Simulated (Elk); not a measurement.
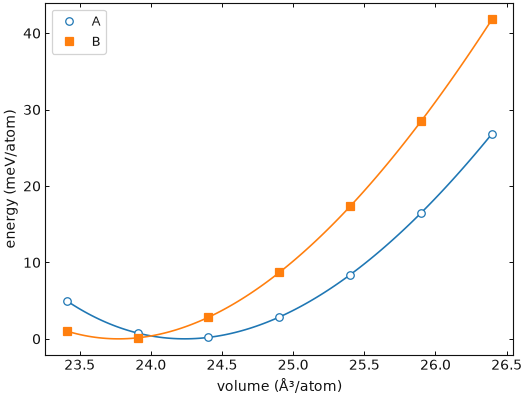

The figure compares two calculations of the energy against volume, each curve from its own zero. The first is for CdCl₂, space group R-3m (No. 166).

The cell holds 3 atoms.

Method: all-electron LAPW DFT, no spin polarisation; energies at scaled volumes of the given cell, shape and fractions fixed, counted from the fit's minimum, third-order Birch-Murnaghan fit (Elk 11.2.3 (patched build)). Level: PBEsol.

- k mesh: 6×6×6
- occupations: Fermi–Dirac
- smearing width: 0.05 eV
- potentials: APW+lo converged
- program settings: rgkmax 10

In the second, the level changes from PBEsol to PBEsol with D3.

Q: Which of A and B is the second calculation, and what did the change do?

A: B. The equilibrium volume falls from 24.24 to 23.77 Å³/atom (−1.9 %) and the bulk modulus rises from 52.7 to 56.8 GPa (+7.8 %).

For both, limits of the calculation: the atomic fractions, and in a volume scan the shape, are frozen while scaling, which makes layered, chain and framework solids too stiff.

V0 and the bulk modulus come from third-order Birch–Murnaghan fits.

Run time: the PBEsol equation of state behind this (3 atoms in its input) took 9.2 min of wall time on 4 threads of Intel Xeon Platinum 8488C (Sapphire Rapids). The host was shared with other jobs.
